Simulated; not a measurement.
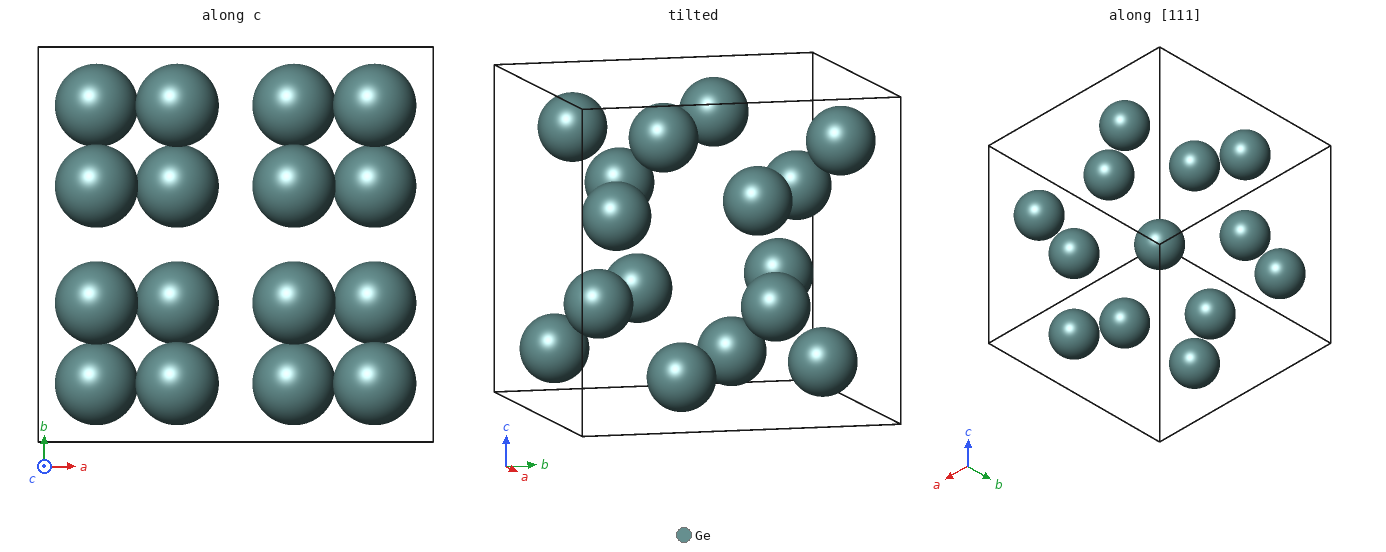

Drawn in the spheres-only manner and seen along the c axis, slightly off an axis and along [111]. The conventional unit cell is drawn as a box.

Lattice: a = 6.73 Å, b = 6.73 Å, c = 6.73 Å, α = 90.00°, β = 90.00°, γ = 90.00°.

How many atoms does the box hold, once sharing is allowed for?

16 (germanium), counting shared atoms by their share.

Identify the Bravais lattice.

Body-centred cubic.

What space-group symmetry does the structure have?

Ia-3 (No. 206), with Ge on 16c.

The structure was taken from a structure listed in the Materials Project. The cell was then strained or its atoms displaced on purpose. A calculation with the program used it as input.

At this level of theory the run's own cell isn't at rest (compressed, at 8 GPa), so its distances can differ from those at equilibrium, the more so the softer the solid.

Cost: the PBEsol single point behind this (8 atoms in its input) needed 3 s (wall time) on 2 threads of AMD EPYC 9R45 (Zen 5), with a peak memory of 0.66 GiB. The host was shared, so the time is rough. The program was a development build.
